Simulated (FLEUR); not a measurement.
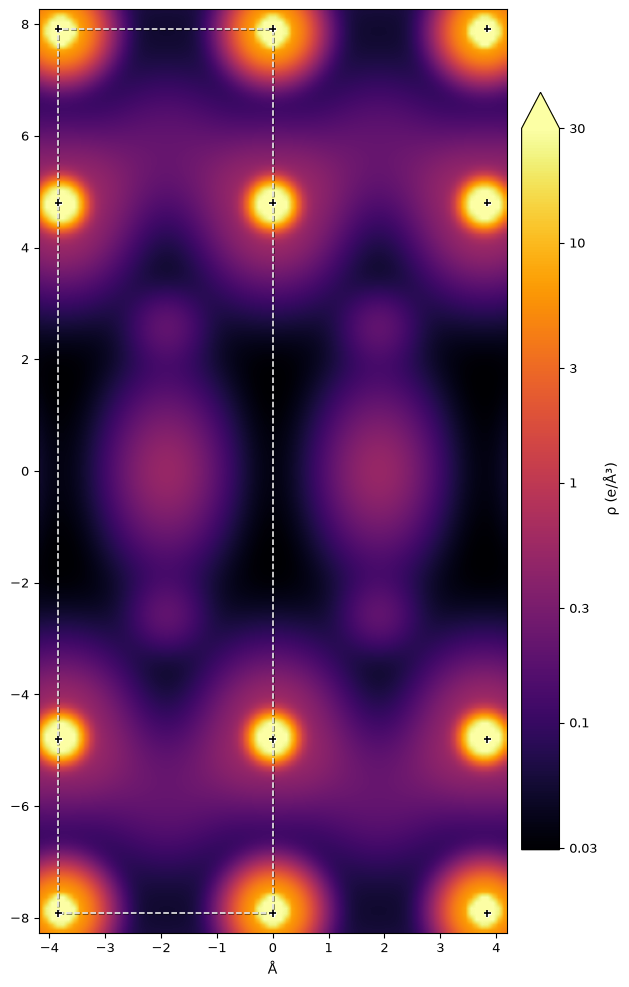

The electron density on a plane through atoms (crosses mark nuclei in the plane).

These are results of Kohn-Sham DFT of a periodic cell, PBE, all-electron in FLEUR, not measurements.

Candidates:
A. CaSi2, a = 3.84 Å, b = 3.84 Å, c = 15.84 Å, α = 90.00°, β = 90.00°, γ = 120.00°. Space group R-3m; a structure from a database of computed crystals, not necessarily the ambient phase.
B. AlCo, a = 2.82 Å, b = 2.82 Å, c = 2.82 Å, α = 90.00°, β = 90.00°, γ = 90.00°. Space group Pm-3m; a structure from a database of computed crystals, not necessarily the ambient phase; spin-polarised.
C. CoO, a = 3.20 Å, b = 3.20 Å, c = 7.70 Å, α = 90.00°, β = 90.00°, γ = 120.00°. Space group R3m; a structure from a database of computed crystals, not necessarily the ambient phase; spin-polarised.

### Which system is this?

Candidate A: CaSi2 on the (100) plane of the conventional cell, which holds Ca and Si. Ca–Si (3.12 Å): ρ is about 0.13 e/Å³ halfway.

Timing: 3 timed runs behind this (PBE single point; inputs of 2 to 3 atoms) needed 1.9 to 12 min of wall time each, on one thread of Arm Neoverse V1. Launch command: `inpgen -f crystal.txt -profile fastHighL; fleur_MPI`. The hosts were shared, so the times are rough.
